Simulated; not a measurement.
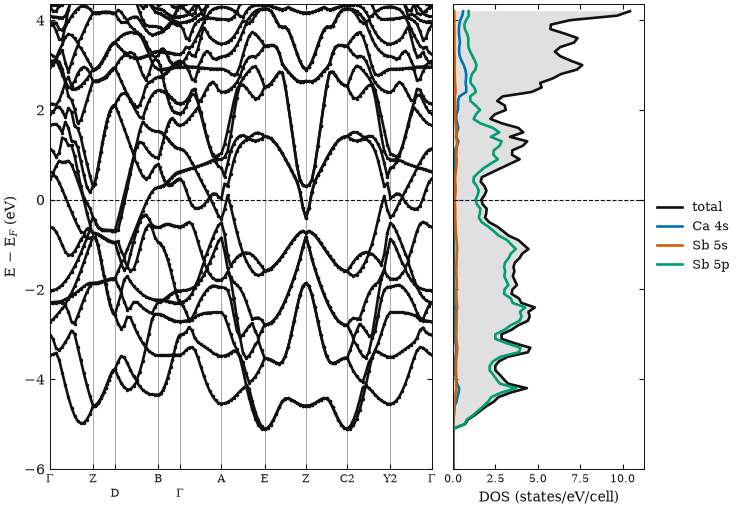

Band structure and density of states of CaSb₂, space group P2_1/m, 6 atoms in the cell. DFT PBEsol, scalar-relativistic, plane waves, PAW, no spin polarisation, 8×8×4 k mesh, Gaussian smearing of 0.1 eV. Energies are counted from the Fermi level. The path runs straight from each named point to the next. The partial curves are projected on Löwdin-orthogonalised atomic shells; they sum to less than the total at higher energies, where shells without a projector contribute.

A metal: 3 bands cross the Fermi level along this path. Bands cross the Fermi level on Γ–Z, D–B, Γ–A, A–E, E–Z, Z–C2, C2–Y2 and Y2–Γ, and not on Z–D and B–Γ. At Z the nearest levels lie 0.40 eV below and 0.29 eV above the Fermi level. The density of states at the Fermi level is about 1.8 per eV and cell (mean within 0.25 eV), or 0.31 per atom.

Time and hardware: a run of the PBEsol single point behind this (6 atoms in its input) needed 2.1 min of wall time on 2 threads of Arm Neoverse V2, with a peak memory of 1.4 GiB. The host was shared with other jobs. The program was a development build.
